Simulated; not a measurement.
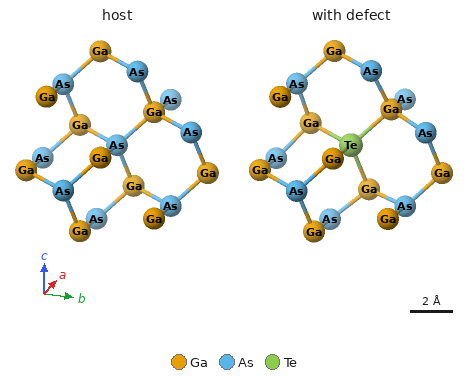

Left: perfect GaAs. Right: the same region with one point defect, after relaxing the atoms in a supercell of 54 sites. A ball-and-stick model of the atoms within 5.4 Å of one point, in a slice 5.0 Å thick across the line of sight, seen from a free direction.

The calculation used an electronic-structure code, DFT LDA, scalar-relativistic, plane waves, PAW. Settings: plane-wave cutoff 420 eV; k-point mesh 2 × 2 × 2; occupations gaussian; smearing width 0.02 eV; no spin polarisation. The cell is small and the k-mesh coarse, so the numbers are rough. A uniform background neutralises the charged cell. The axes drawn are those of the host's conventional cell.

What kind of defect was made?

Answer. An arsenic atom is replaced by tellurium.

The charge state of the cell is +1.

How does the lattice respond?

Answer. In the host the As atom has 4 Ga at 2.43 Å; the Te atom ends with 4 Ga at 2.63 to 2.64 Å. Of the host's atoms, a gallium atom moves furthest from its site, by 0.21 Å.

Wall times with 54 atoms in the input, where recorded: LDA single point, 37 s; LDA relaxation, 8 min. They ran on 8 threads of Intel Xeon at 2.5 GHz (Skylake/Cascade Lake). Each time covers all that its run computed. The machines were shared with other jobs. The program was a development build.
